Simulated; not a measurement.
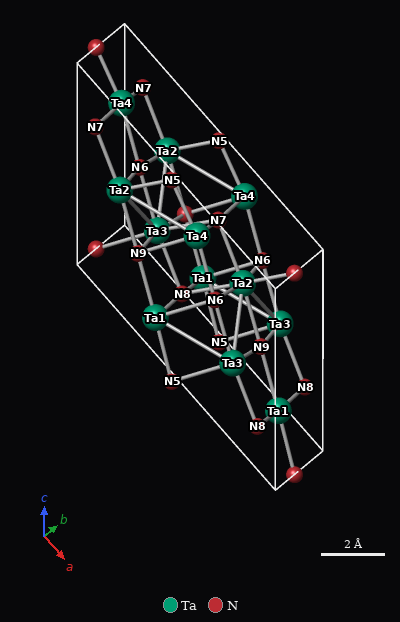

**Figure 1.** The input geometry of run 1 (ball-and-stick view of the cell 2 times as large as that of the calculation, set on its symmetry axes, seen slightly off an axis; atoms are numbered from 1 in the order of the input). An atom can appear more than once, as a periodic image.

## What a change does: single-point calculation on Ta₄N₅

System: Ta₄N₅ (Cm, 9 atoms in the cell).
Method of run 1: DFT PBEsol, scalar-relativistic, plane waves, PAW, no spin polarisation.

The structure derives from a Materials Project entry. Text and figures count atoms from 1; the logs count them from 0 in places.

**Input file, run 1**
```yaml
crystal:
  lattice:
    - [-3.4127997732, 3.4127997732, 2.1268887579]
    - [3.4127997732, -3.4127997732, 2.1268887579]
    - [3.4127997732, 3.4127997732, -2.1268887579]
  atoms:
    - { symbol: Ta, position: [0.7843847855, 0.6048724996, 0.3892572851] }
    - { symbol: Ta, position: [0.3951275004, 0.7843847855, 0.1795122859] }
    - { symbol: Ta, position: [0.6048724996, 0.2156152145, 0.8204877141] }
    - { symbol: Ta, position: [0.2156152145, 0.3951275004, 0.6107427149] }
    - { symbol: "N", position: [0.476690835, 0.523309165, 0.0] }
    - { symbol: "N", position: [0.9081725663, 0.3059167656, 0.2140893319] }
    - { symbol: "N", position: [0.6940832344, 0.9081725663, 0.6022558007] }
    - { symbol: "N", position: [0.3059167656, 0.0918274337, 0.3977441993] }
    - { symbol: "N", position: [0.0918274337, 0.6940832344, 0.7859106681] }
basis:
  ecutwfc: 420
kpoints:
  mp_grid: { grid: [12, 12, 12] }
hamiltonian:
  xc: pbesol
scf:
  occupations: { method: gaussian, width: 0.15 }
output:
  forces: true
  stress: true
  eigenvalues: true
```

Command:
```bash
dft run input.yaml --threads 2 --pin off --max-ram 5120MiB --backend cpu --events-out ev --progress --plain --runs-dir out
```

Hardware: 2 threads of Arm Neoverse V2, 24 GiB of memory available, shared host.

**Output, shortened to warnings, some set-up lines, iterations and results (run 1)**
```
Basis set: ecut = 420 eV, 1955 PW (Γ), exchange–correlation on 72×72×72 points (8 copies of the dense FFT grid, shifted against one another)
Symmetry: 2 space group operations
k-points: 476 of 1728 (time reversal used)
Initial density: superposition of atomic densities (neutral atoms: chi_scale 0, normalization atom), corrected by the library's trained network
[...]
SCF iter   1: F=—  HF=-41129.137304 eV  |F-HF|=—  |Δ(HF+E_count)|=         —  Δρ=1.65e-2  dr2=2.77e-1  ethr=1.77e-3  ⟨swp⟩=6.4  Hψ=92286  notcnv=0
SCF iter   2: F=—  HF=-41129.224353 eV  |F-HF|=—  |Δ(HF+E_count)|=   8.70e-2  Δρ=2.35e-2  dr2=6.46e-1  ethr=3.59e-4  ⟨swp⟩=2.5  Hψ=40953  notcnv=0  defer=1277  recentre
SCF iter   3: F=—  HF=-41129.078390 eV  |F-HF|=—  |Δ(HF+E_count)|=   1.46e-1  Δρ=3.59e-3  dr2=1.29e-2  ethr=3.59e-4  ⟨swp⟩=2.0  Hψ=35538  notcnv=0  defer=1277
SCF iter   4: F=—  HF=-41129.076288 eV  |F-HF|=—  |Δ(HF+E_count)|=   2.10e-3  Δρ=7.44e-4  dr2=3.47e-4  ethr=1.68e-5  ⟨swp⟩=2.0  Hψ=35549  notcnv=0  defer=187
SCF iter   5: F=—  HF=-41129.076328 eV  |F-HF|=—  |Δ(HF+E_count)|=   3.93e-5  Δρ=1.15e-4  dr2=8.04e-6  ethr=4.51e-7  ⟨swp⟩=2.0  Hψ=32239  notcnv=0  defer=186
SCF iter   6: F=—  HF=-41129.076328 eV  |F-HF|=—  |Δ(HF+E_count)|=   9.10e-7  Δρ=2.81e-5  dr2=8.24e-7  ethr=1.04e-8  ⟨swp⟩=3.0  Hψ=49749  notcnv=0  defer=124
SCF iter   7: F=-41129.076329 eV  HF=-41129.076329 eV  |F-HF|=3.38e-8  |Δ(HF+E_count)|=   1.75e-7  Δρ=7.59e-6  dr2=4.95e-8  ethr=1.30e-10  ⟨swp⟩=12.3  Hψ=111606  notcnv=0
SCF 1 converged in 7 iterations: F = -41129.076329 eV  dr2 = 4.95e-8
SCF converged after 7 iterations
Free energy (F): -41129.076329 eV
Harris-Foulkes:  -41129.076329 eV  (|F-HF|=3.38e-8)
Internal energy: -41129.060073 eV  (E = F + TS)
E sigma→0 (E₀):  -41129.068201 eV
Entropy (-TS):   -0.016255 eV (-1.806 meV/atom)
Fermi energy:    18.274861 eV
--- Per-component energies (eV) ---
  E_band       = -339.111033
  E_kinetic    = 2128.461366
  E_local      = -3223.086345  (includes V_loc(G=0)·N_el)
  E_nonlocal   = 298.395569
  E_hartree    = 1109.410784
  E_xc         = -1170.649508
  E_vxc        = -1201.946947  (∫ρ·V_xc dr)
  E_paw        = -33704.736509  (= ΣΔE_a)
  E_vpaw       = -559.762205  (= ΣTr[D̂ρ^β])
  E_aug_tail   = 0.001141  (compensation charges beyond the density's cutoff)
  E_ewald      = -6567.851652
  E_core_change = 0.995080  (= ΣΔE_core)
  E_smearing   = -0.016255  (= −TS)
  E_closure    = 0.000000  (closes the sum)
  Σ components = -41129.076329   (vs F -41129.076329, Δ=0.00e0)
--- Forces (eV/Å), atoms counted from 1 ---
  atom   1  Ta    -0.00399894    -0.23767017     0.00000000
  atom   2  Ta     3.01189393    -1.17907632     0.00000000
  atom   3  Ta     0.82027011    -0.52845714     0.00000000
  atom   4  Ta    -0.41096597    -1.40890833     0.00000000
  atom   5  N     -4.40895728     3.91295520     0.00000000
  atom   6  N      0.27583180     0.01028186     0.00000000
  atom   7  N      0.17760810    -0.17893199     0.00000000
  atom   8  N      0.38249345    -0.30061821     0.00000000
  atom   9  N      0.15579834    -0.08956959     0.00000000
  max |Σ_I F_I| component: 2.65e-5 eV/Å
--- Stress (GPa, compression-positive) ---
        6.492683      -1.310268       0.000000
       -1.310269       2.758317       0.000000
        0.000000       0.000000       0.605617
  P = ⅓ Tr σ = 3.2855 GPa (32.855 kbar)
```

For run 2 the input was changed thus:
```diff
-    - { symbol: "N", position: [0.476690835, 0.523309165, 0.0] }
+    - { symbol: "N", position: [0.5155394433, 0.4844605567, 0.0] }
```

Predict how the results change.

With the same functional and potentials, run 2 lies 40.2 meV per atom lower. The pressure goes from 3.29 to 1.45 GPa. The largest force goes from 5.895 to 3.791 eV/Å. The number of SCF iterations is the same.

**Output, shortened to warnings, some set-up lines, iterations and results (run 2)**
```
Basis set: ecut = 420 eV, 1955 PW (Γ), exchange–correlation on 72×72×72 points (8 copies of the dense FFT grid, shifted against one another)
Symmetry: 2 space group operations
k-points: 476 of 1728 (time reversal used)
Initial density: superposition of atomic densities (neutral atoms: chi_scale 0, normalization atom), corrected by the library's trained network
[...]
SCF iter   1: F=—  HF=-41129.495242 eV  |F-HF|=—  |Δ(HF+E_count)|=         —  Δρ=1.62e-2  dr2=2.60e-1  ethr=1.77e-3  ⟨swp⟩=6.5  Hψ=92038  notcnv=0
SCF iter   2: F=—  HF=-41129.594438 eV  |F-HF|=—  |Δ(HF+E_count)|=   9.92e-2  Δρ=2.42e-2  dr2=6.85e-1  ethr=3.38e-4  ⟨swp⟩=2.6  Hψ=41218  notcnv=0  defer=1247  recentre
SCF iter   3: F=—  HF=-41129.440272 eV  |F-HF|=—  |Δ(HF+E_count)|=   1.54e-1  Δρ=3.81e-3  dr2=1.51e-2  ethr=3.38e-4  ⟨swp⟩=2.1  Hψ=35628  notcnv=0  defer=1247
SCF iter   4: F=—  HF=-41129.437742 eV  |F-HF|=—  |Δ(HF+E_count)|=   2.53e-3  Δρ=7.87e-4  dr2=3.52e-4  ethr=1.96e-5  ⟨swp⟩=2.0  Hψ=35474  notcnv=0  defer=120
SCF iter   5: F=—  HF=-41129.437799 eV  |F-HF|=—  |Δ(HF+E_count)|=   5.70e-5  Δρ=1.22e-4  dr2=8.93e-6  ethr=4.57e-7  ⟨swp⟩=2.0  Hψ=32264  notcnv=0  defer=120
SCF iter   6: F=—  HF=-41129.437807 eV  |F-HF|=—  |Δ(HF+E_count)|=   7.84e-6  Δρ=2.80e-5  dr2=8.45e-7  ethr=1.16e-8  ⟨swp⟩=3.0  Hψ=49944  notcnv=0  defer=93
SCF iter   7: F=-41129.437807 eV  HF=-41129.437807 eV  |F-HF|=3.23e-8  |Δ(HF+E_count)|=   1.82e-7  Δρ=7.72e-6  dr2=5.14e-8  ethr=1.30e-10  ⟨swp⟩=12.1  Hψ=111232  notcnv=0
SCF 1 converged in 7 iterations: F = -41129.437807 eV  dr2 = 5.14e-8
SCF converged after 7 iterations
Free energy (F): -41129.437807 eV
Harris-Foulkes:  -41129.437807 eV  (|F-HF|=3.23e-8)
Internal energy: -41129.422233 eV  (E = F + TS)
E sigma→0 (E₀):  -41129.430020 eV
Entropy (-TS):   -0.015574 eV (-1.730 meV/atom)
Fermi energy:    18.276799 eV
--- Per-component energies (eV) ---
  E_band       = -339.043695
  E_kinetic    = 2127.140941
  E_local      = -3210.507919  (includes V_loc(G=0)·N_el)
  E_nonlocal   = 297.798916
  E_hartree    = 1103.794913
  E_xc         = -1170.430502
  E_vxc        = -1201.675078  (∫ρ·V_xc dr)
  E_paw        = -33704.421346  (= ΣΔE_a)
  E_vpaw       = -559.396245  (= ΣTr[D̂ρ^β])
  E_aug_tail   = 0.001135  (compensation charges beyond the density's cutoff)
  E_ewald      = -6573.793451
  E_core_change = 0.995080  (= ΣΔE_core)
  E_smearing   = -0.015574  (= −TS)
  E_closure    = -0.000000  (closes the sum)
  Σ components = -41129.437807   (vs F -41129.437807, Δ=0.00e0)
--- Forces (eV/Å), atoms counted from 1 ---
  atom   1  Ta     0.21180256     0.83245113     0.00000000
  atom   2  Ta    -0.69795503     0.41702622     0.00000000
  atom   3  Ta    -1.65622996     0.69894831     0.00000000
  atom   4  Ta     0.04191889     0.28292016     0.00000000
  atom   5  N      2.75084840    -2.60835469     0.00000000
  atom   6  N     -0.10764055     0.05190365     0.00000000
  atom   7  N     -0.21771352     0.18331018     0.00000000
  atom   8  N     -0.13977207     0.15068548     0.00000000
  atom   9  N     -0.18524039    -0.00889566     0.00000000
  max |Σ_I F_I| component: 1.83e-5 eV/Å
--- Stress (GPa, compression-positive) ---
        2.689468      -0.576716       0.000000
       -0.576717       1.139622       0.000000
        0.000000       0.000000       0.508230
  P = ⅓ Tr σ = 1.4458 GPa (14.458 kbar)
```

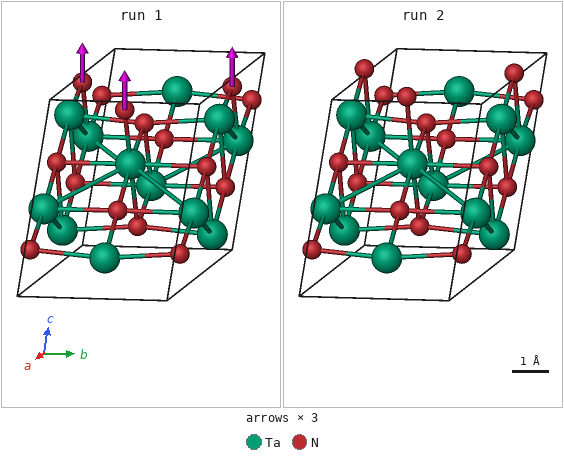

**Figure 2.** The two input geometries at one scale (ball-and-stick view of the cell 2 times as large as that of the calculation, set on its symmetry axes, seen slightly off an axis). The pink arrows on the first give the shifts of the atoms relative to the cell, magnified 3 times. The atom that moves furthest is an N atom (0.38 Å). Ta stays in place. The cell stays as it was. Among the contacts that change: N–Ta 2.275 → 1.934 Å, N–Ta 1.867 → 2.206 Å, N–Ta 2.173 → 2.011 Å, N–Ta 1.985 → 2.136 Å.

**The two runs side by side**

| quantity | run 1 | run 2 |
| --- | --- | --- |
| outcome | converged | converged |
| free energy per atom (eV) | −4569.8974 | −4569.9375 |
| energy per atom, smearing taken to zero (eV) | −4569.8965 | −4569.9367 |
| gap on the mesh (eV) | 0.00 | 0.00 |
| pressure (GPa) | 3.29 | 1.45 |
| largest force (eV/Å) | 5.895 | 3.791 |
| SCF iterations | 7 | 7 |
| irreducible k-points | 476 | 476 |
| plane waves at Γ | 1955 | 1955 |
| wall time (shared host) | 100 s | 1.7 min |

For both runs: Spin–orbit coupling is left out, which matters for Ta. The cell holds an odd number of electrons but the run has no spin polarisation.
